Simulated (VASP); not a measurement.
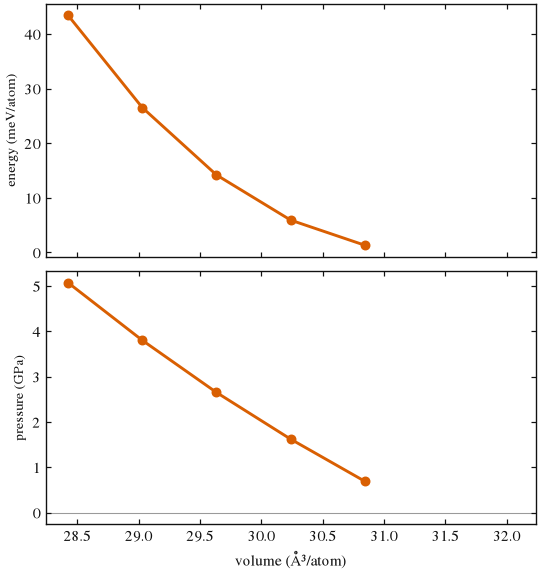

The figure shows the energy and pressure against volume for CuS, space group P3m1 (No. 156).

The given structure:
```xyz
2
Lattice="3.6230 0.0000 0.0000 -1.8115 3.1376 0.0000 0.0000 0.0000 5.3204" Properties=species:S:1:pos:R:3 pbc="T T T"
Cu    0.0000    2.0917    5.2364
S     1.8115    1.0459    4.7439
```

Method: plane-wave DFT, no spin polarisation; energies at scaled volumes of the given cell, shape and fractions fixed, counted from the fit's minimum, third-order Birch-Murnaghan fit (VASP 6.6.1). Level: PBE.

```csv
setting,value
k mesh,9×9×5
occupations,Fermi–Dirac
smearing width,0.05 eV
potentials,"VASP PAW PBE potentials, recommended"
wave cutoff,520 eV
```

The points at volume 31.45 Å³/atom and 32.05 Å³/atom are left out of the plot. What values does the calculation give there?

| volume (Å³/atom) | energy (meV/atom) | pressure (GPa) |
| --- | --- | --- |
| 31.45 | 0.01 | −0.14 |
| 32.05 | 1.67 | −0.88 |

Note: the atomic fractions, and in a volume scan the shape, are frozen while scaling, which makes layered, chain and framework solids too stiff.

Wall-clock times with 2 atoms in the input: PBE single point, 43 s; PBE equation of state (7 runs), 40 s to 5.5 min each. They ran on one MPI rank of Intel Xeon Platinum 8259CL (Skylake/Cascade Lake). Launch command: `mpirun -np 1 vasp_std > vasp.out`. This isn't a like-for-like benchmark. The hosts were shared with other jobs, which can slow a run.
